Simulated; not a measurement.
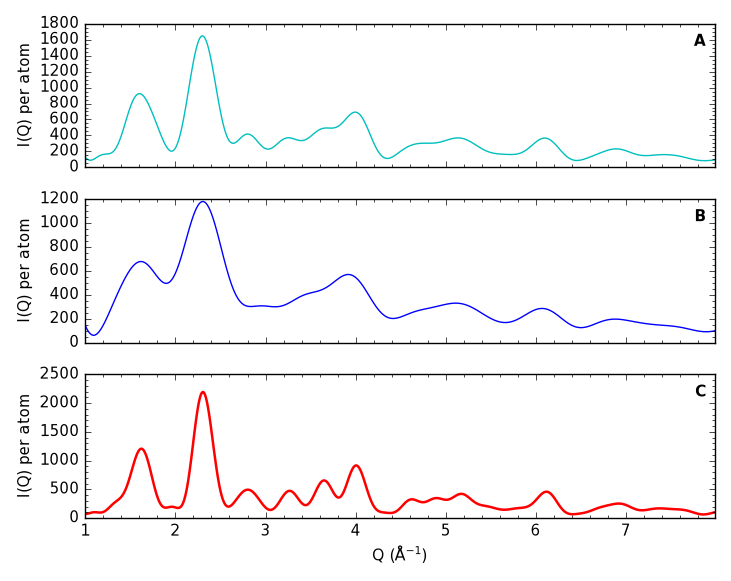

X-ray scattering of spheres cut from the crystal structure of Rb₂S (Fm-3m, a = 7.675 Å, b = 7.675 Å, c = 7.675 Å, α = 90.00°, β = 90.00°, γ = 90.00°), calculated atom by atom with the Debye equation (B = 0.5 Å², no relaxation of the surface). Basis of the simulation: a calculation's input that goes back to an entry of the Crystallography Open Database (an earlier step may have relaxed or displaced it).

Question: The spheres are 14, 20 and 28 Å across. Which curve is which?

Answer: curve A: 20 Å (125 atoms); curve B: 14 Å (43 atoms); curve C: 28 Å (307 atoms). Peak widths go roughly as 2π/D, so the largest sphere has the sharpest peaks.

Question: Index the main peaks of the largest sphere.

Answer: Q ≈ 1.62 Å⁻¹: 200; Q ≈ 2.31 Å⁻¹: 220; Q ≈ 2.80 Å⁻¹: 222; Q ≈ 3.27 Å⁻¹: 400; Q ≈ 3.65 Å⁻¹: 420; Q ≈ 4.00 Å⁻¹: 422.

Time and hardware: the PBEsol single point behind this (3 atoms in its input) needed 1.6 s of wall time on 4 threads (processor not recorded). The program was a development build.
